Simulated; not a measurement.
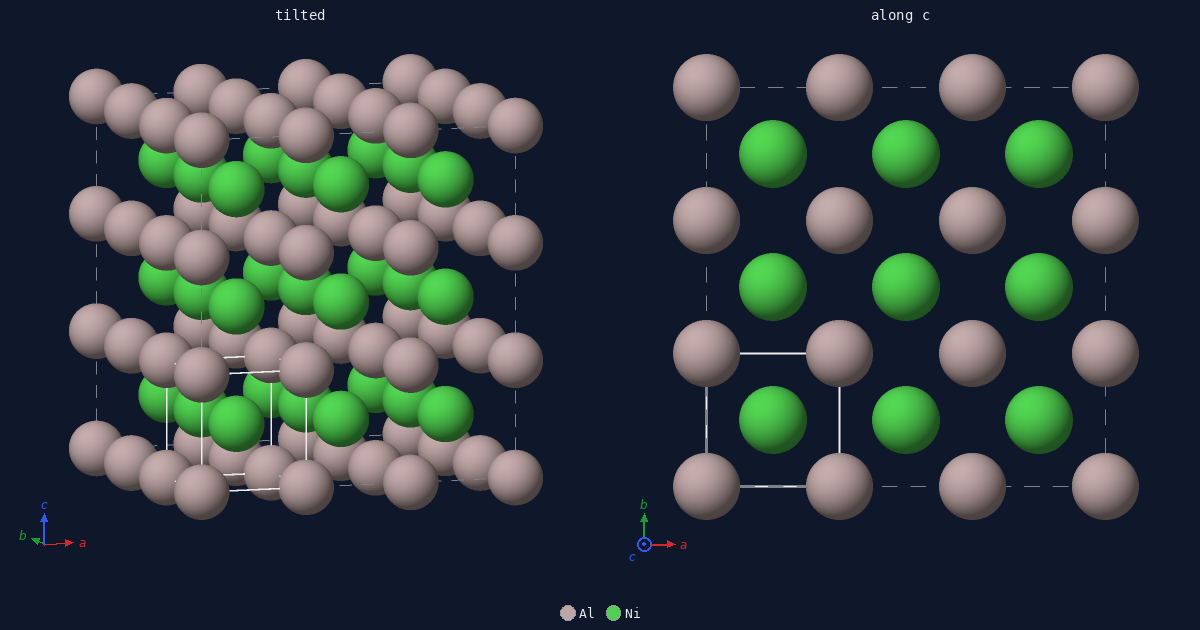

The image is a spheres-only drawing of a crystal, viewed slightly off an axis and along the c axis. The structure is repeated 3×3×3 times; solid lines mark one conventional unit cell. Cell: a = 2.826 Å, b = 2.826 Å, c = 3.037 Å, α = 90.00°, β = 90.00°, γ = 90.00°.

What is this?

The solid is AlNi. The symmetry is that of P4/mmm (No. 123), on a primitive tetragonal lattice. Cell content: 1 Al, 1 Ni, that is 1 formula unit.

The structure comes from a structure listed in the Materials Project. The geometry comes from a coarse first relaxation with the program, DFT PBE, scalar-relativistic, plane waves, PAW.

The PBE cell relaxation behind this (2 atoms in its input) took 19 s on one thread of Intel Xeon at 2.7 GHz, with a peak memory of 0.34 GiB. The host was shared, so the time is rough. The program was a development build.
